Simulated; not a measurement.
## Electronic structure of C in real space

The calculation's input:

```
crystal:
  lattice:
    - [1.2331880975, 0.7119814801, 8.2826151019]
    - [-1.2331880975, 0.7119814801, 8.2826151019]
    - [0.0, -1.4239629601, 8.2826151019]
  atoms:
    - { symbol: C, position: [0.08717308, 0.08717308, 0.08717308] }
    - { symbol: C, position: [0.75385006, 0.75385006, 0.75385006] }
    - { symbol: C, position: [0.24614994, 0.24614994, 0.24614994] }
    - { symbol: C, position: [0.91282692, 0.91282692, 0.91282692] }
hamiltonian:
  xc: r2scan
  pseudopotentials: { kind: paw }
kpoints:
  mp_grid: { grid: [12, 12, 12] }
scf:
  occupations: { method: fermi_dirac, width: 0.05 }
output:
  forces: true
  stress: true
  eigenvalues: true
  write_density: true
  write_potential: true
  elf: true
  volumetric_format: npy
```

Command:

```sh
dft run input.yaml --threads 2 --pin off --max-ram 5632MiB --backend cpu --events-out ev --progress --plain --runs-dir out
```

Below, planes, directions and counts refer to the conventional cell (a = 2.47 Å, b = 2.47 Å, c = 24.85 Å, α = 90.00°, β = 90.00°, γ = 120.00°).

Space group R-3m; a cell that goes back to a database of computed crystals (as listed there, or changed since), not necessarily the ambient phase; computed pressure about −3 GPa in this cell.

Computed with Kohn-Sham DFT of a periodic cell, r2SCAN, built-in PAW.

The density is the valence pseudo-density of a PAW calculation; it isn't the true density close to the nuclei.

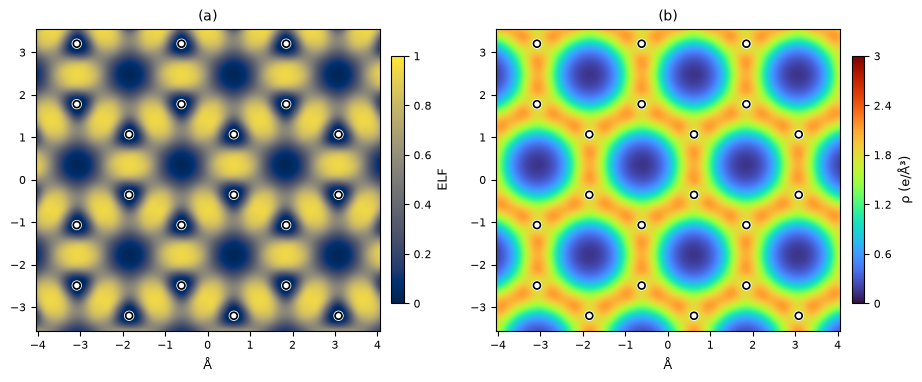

Figure 1. (a) ELF; (b) valence pseudo-density on the (001) plane of the conventional cell. Circles mark the nuclei in the plane (C).

What does the map show?

Answer.
- Atoms in the plane: C.
- C–C (1.42 Å): ρ is about 2 e/Å³ halfway; the ELF peaks at about 0.95 between the atoms, as expected for a covalent bond.
- Between the atoms the lowest density in this plane is 0.14 e/Å³.

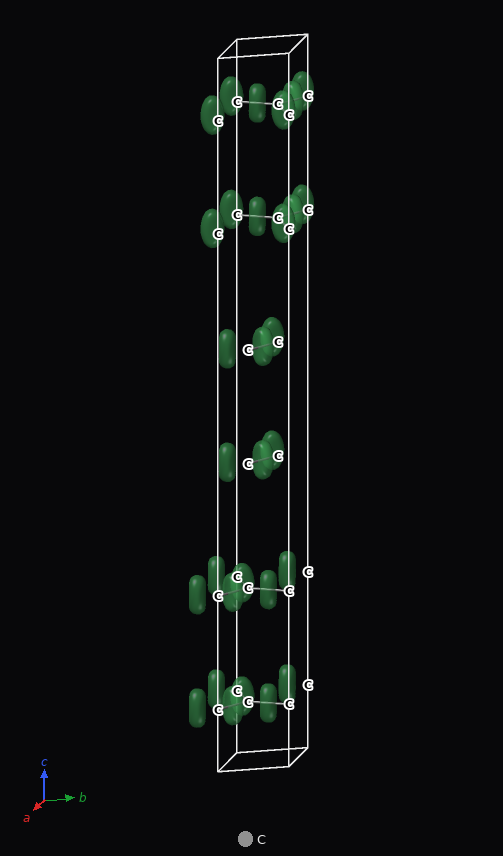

Figure 2. Isosurface of the ELF at 0.8 (green), seen slightly off an axis. Only the valence region is drawn (cores and ρ < 0.01 e/Å³ removed). Sticks mark near contacts.

Describe the localisation domains.

Answer. The ELF exceeds this value in 18 regions between bonded C–C atoms (shared pairs), counted in one cell of 12 atoms. Regions shared between cells count once.
